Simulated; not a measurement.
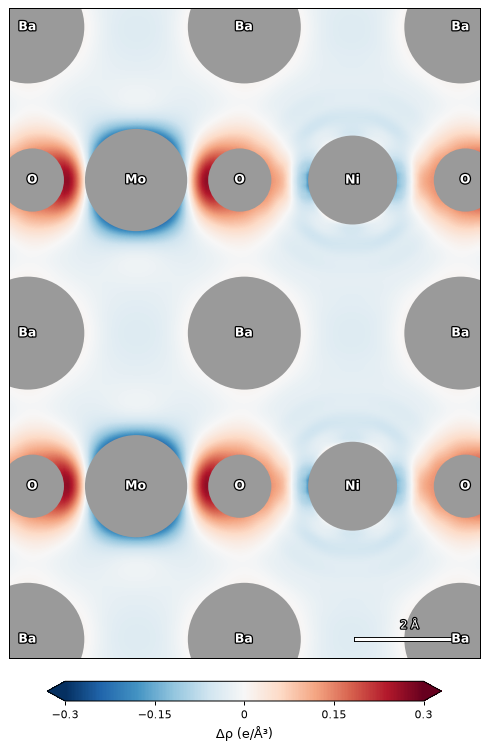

*Ba2NiMoO6. Bonding charge density, ρ(crystal) − Σ ρ(neutral atoms): a map on the (011) plane of the conventional cell, with grey discs over the atomic cores. Cores are masked to 1.0 Å (Ba), 0.8 Å (Ni), 1.0 Å (Mo) and 0.6 Å (O).*

Space group Fm-3m; the calculation finds a residual pressure of about 5 GPa at this fixed cell; spin-polarised. Net moment 2.0 μB in the 10-atom cell of the calculation; other magnetic orders weren't tried. Effective Hubbard U: 6.2 eV on Ni d and 4.4 eV on Mo d.

Method: DFT PBE+U, scalar-relativistic, plane waves, PAW.

Core electrons are frozen (PAW), so the fields are smoothed inside the atomic spheres.

### Where does charge go when the atoms form this crystal?

Mo–O (1.93 Å): Δρ is +0.014 e/Å³ at the midpoint (inside or at the edge of a masked core, so read it with care).
Ni–O (2.10 Å): Δρ is −0.06 e/Å³ at the midpoint, so little or no bond charge builds up halfway.
Ba–O (2.85 Å): Δρ is about zero at the midpoint, so little or no bond charge builds up halfway.
Ba–Ni (3.49 Å): Δρ is −0.04 e/Å³ at the midpoint.
Over the whole cell, outside the masked cores, the largest gain lies at the edge of the masked core of O, and the largest loss lies at the edge of the masked core of Mo.
In all about 0.28 e an atom is rearranged against the free atoms.
Bader charges: Ba +1.56, Ni +1.32, Mo +2.75 and O −1.20 e.

### Does the calculation give a gap?

It is gapped, with a Kohn–Sham gap of 2.3 eV on the k-point mesh.

Cost: the run behind this (10 atoms in its input) took 71 s of wall time on 2 threads of Arm Neoverse V1, with a peak memory of 1.2 GiB. Launch command: `dft run input.yaml --threads 2 --pin off --max-ram 4096MiB --backend cpu --events-out ev --progress --plain --runs-dir out`. The host was shared, and the program was a development build.
